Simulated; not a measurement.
A point defect in HfO2. A set of calculations on one system.

Supercell: a = 8.74 Å, b = 8.74 Å, c = 8.74 Å, α = 108.93°, β = 107.56°, γ = 111.95°.

Level of theory: DFT PBE, scalar-relativistic, plane waves, PAW.

Core electrons are frozen (PAW), so the maps are meaningful between the atoms, not at the nuclei.

## 1. The defect

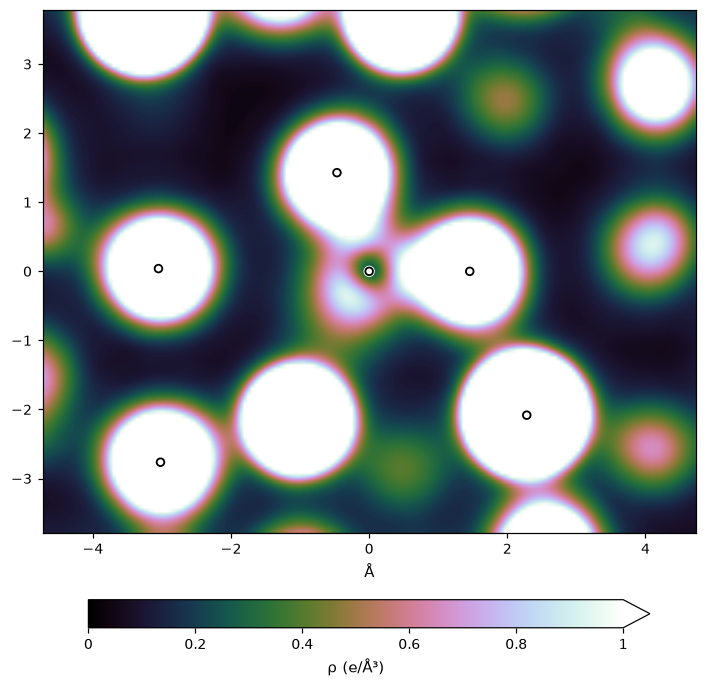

A point defect in HfO2, in a 48-site supercell (relaxed): valence pseudo-density, on a plane through the defect site (centre) and two of its neighbours; periodic copies of the defect may show near the edges. Circles mark nuclei.

Host space group P2_12_12; k mesh 2×2×2, Gaussian smearing of 0.05 eV; spin-polarised. The whole host distorts in the relaxation (its database cell isn't a minimum at this level), so more than the defect changes. The host cell comes from a database of computed structures, not from a measurement. Periodic copies of the defect are only 8.7 Å apart, so its states may overlap. The defect started at one place with small seeded moments; other sites and spin states weren't tried.

Which defect is it: an oxygen vacancy, interstitial B or interstitial H?

Interstitial B: the cell holds an extra atom off the host sites. Counted by group (filled d shells left out), the cell holds 3 valence electrons more than the perfect one.

## 2. Spin

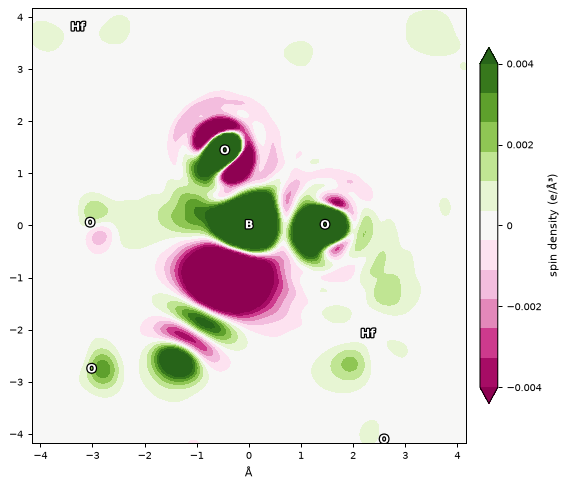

Interstitial B in HfO2 (48-site supercell, relaxed). Spin density (up less down): a map on a plane through the defect site (centre) and two of its neighbours; periodic copies of the defect may show near the edges.

How large is the moment, and where does it sit?

The supercell carries 1.0 μB. The unpaired spin is localised: about 90 % of it stands above the even share that like atoms far from the site hold, and about 50 % lies on the three atoms within 1.7 Å of the site, out of 49. The largest shares are on the B atom at the site (35 %), one Hf atom 2.2 Å from the site (20 %), two O atoms 1.5 Å from the site (15 % together) and one Hf atom 2.4 Å from the site (under 10 %). Shares are sums over atomic cells sized by the Bader volumes, so neighbours' cells catch the tails of the central atom's orbitals, and their own moments can be near zero or opposite.

## 3. States near the Fermi level

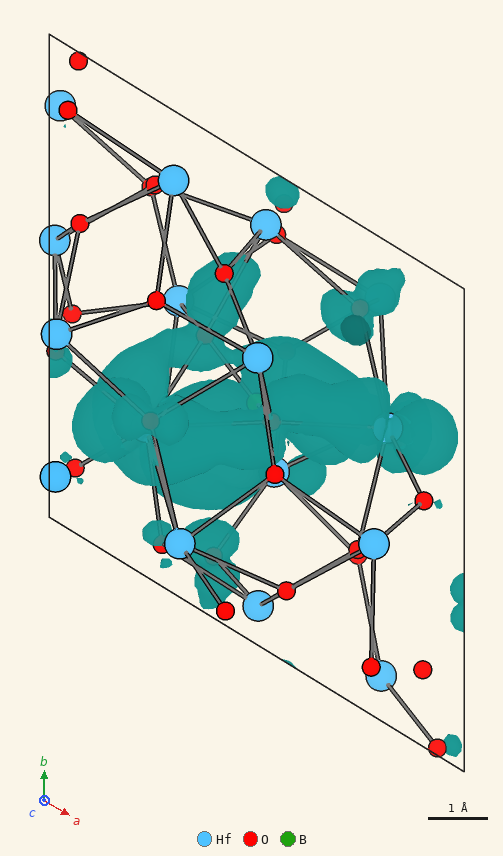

*Interstitial B in HfO2 (48-site supercell, relaxed). Density of the Kohn–Sham states between +0.35 and +0.52 eV from the Fermi level (set midway between the highest filled and lowest empty level), scaled to one electron: teal surface at 0.008 1/Å³, in the supercell (defect at the centre) seen along the c axis.*

Is this a localised defect state, and where does it sit?

The state is localised: about 80 % of it stands above the even share that like atoms far from the site hold, and about 40 % lies on the three atoms within 1.7 Å of the site, out of 49. The largest shares are on the B atom at the site (25 %), one Hf atom 2.2 Å from the site (15 %), one Hf atom 2.4 Å from the site (10 %) and two O atoms 1.5 Å from the site (15 % together).
- Shares are sums over atomic cells sized by the Bader volumes.
- Projected on a minimal set of atomic orbitals, a measure other than the cells, its character is Hf 5d (45 %), B 2p (30 %) and O 2p (20 %).
- The window holds 1 spin-orbital, empty, all of one spin.
- The perfect supercell's gap on this k mesh is 3.9 eV (semilocal functionals narrow gaps, and a coarse mesh can miss the band edges).

## 4. Another window

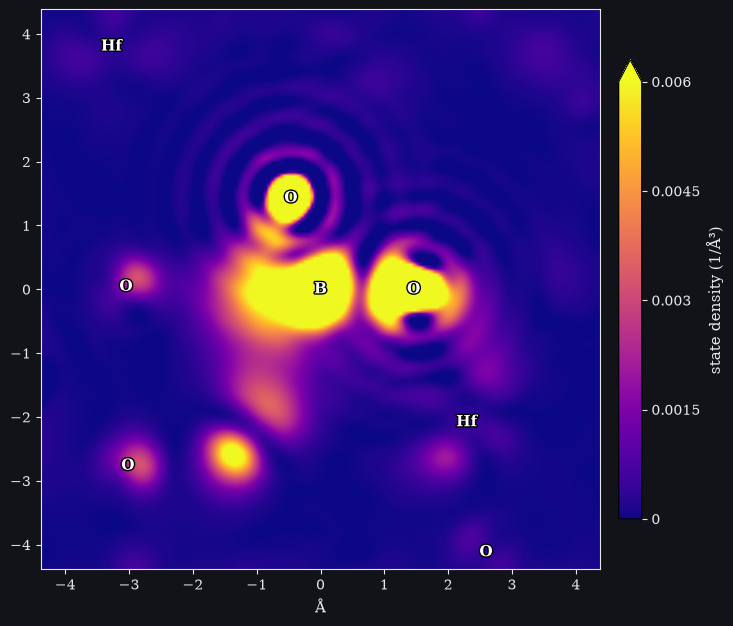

Interstitial B in HfO2 (48-site supercell, relaxed). Density of the Kohn–Sham states between −0.50 and −0.35 eV from the Fermi level (set midway between the highest filled and lowest empty level), scaled to one electron: a map on a plane through the defect site (centre) and two of its neighbours; periodic copies of the defect may show near the edges.

Describe this state.

The state is localised: about 85 % of it stands above the even share that like atoms far from the site hold, and about 45 % lies on the three atoms within 1.7 Å of the site, out of 49. The largest shares are on the B atom at the site (30 %), one Hf atom 2.2 Å from the site (15 %), two O atoms 1.5 Å from the site (15 % together) and one Hf atom 2.4 Å from the site (under 10 %).
- Shares are sums over atomic cells sized by the Bader volumes.
- Projected on a minimal set of atomic orbitals, a measure other than the cells, its character is Hf 5d (40 %), B 2p (35 %) and O 2p (25 %).
- The window holds 1 spin-orbital, filled, all of one spin.
- The perfect supercell's gap on this k mesh is 3.9 eV (semilocal functionals narrow gaps, and a coarse mesh can miss the band edges).

## 5. Changing the charge

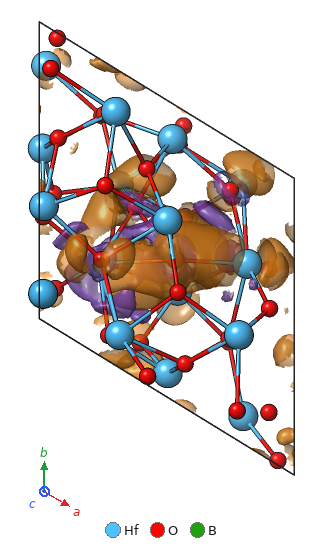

*Interstitial B in HfO2 (48-site supercell, charge +1 at the neutral defect's positions). Change of density from the neutral defect, for each electron removed, positive where density is lost: orange surfaces at +0.006 and purple ones at −0.006 1/Å³, in the supercell (defect at the centre) seen along the c axis (the regions close to the nuclei are left out). Cores are masked to 1.0 Å (Hf), 0.6 Å (O) and 0.7 Å (B).*

Host space group P2_12_12; k mesh 2×2×2, Gaussian smearing of 0.05 eV; spin-polarised; the charge is compensated by a uniform background, with no correction for the cell's size. The whole host distorts in the relaxation (its database cell isn't a minimum at this level), so more than the defect changes. The B atom has relaxed 1.3 Å away from where it was put; distances are from its end position. The host cell comes from a database of computed structures, not from a measurement. Periodic copies of the defect are only 8.7 Å apart, so its states may overlap. The defect started at one place with small seeded moments; other sites and spin states weren't tried.

Where does the charge come from or go?

The map is the change of the whole density, so it holds the host's screening as well as the carrier: about 35 % of it stands above the even share that like atoms far from the site hold, and about 25 % lies on the three atoms within 1.7 Å of the site, out of 49. The largest shares are on the B atom at the site (10 %), one Hf atom 2.2 Å from the site (10 %) and two O atoms 1.5 Å from the site (10 % together).
Shares are sums over atomic cells sized by the Bader volumes.
The moment goes from 1.0 to 0.0 μB.
The moment changes by about one μB, so the electron removed is of one spin; this alone doesn't say whether it belongs to the defect or to a host band.

Timing: 5 timed runs behind this (inputs of 48 to 49 atoms) needed 20 s to 17 min of wall time each (median 4.2 min), on 4 threads of Arm Neoverse V2. Launch command: `dft run input.yaml --threads 4 --pin off --max-ram 10240MiB --backend cpu --events-out ev --progress --plain --runs-dir out`. The machines were shared with other jobs. The program was a development build.
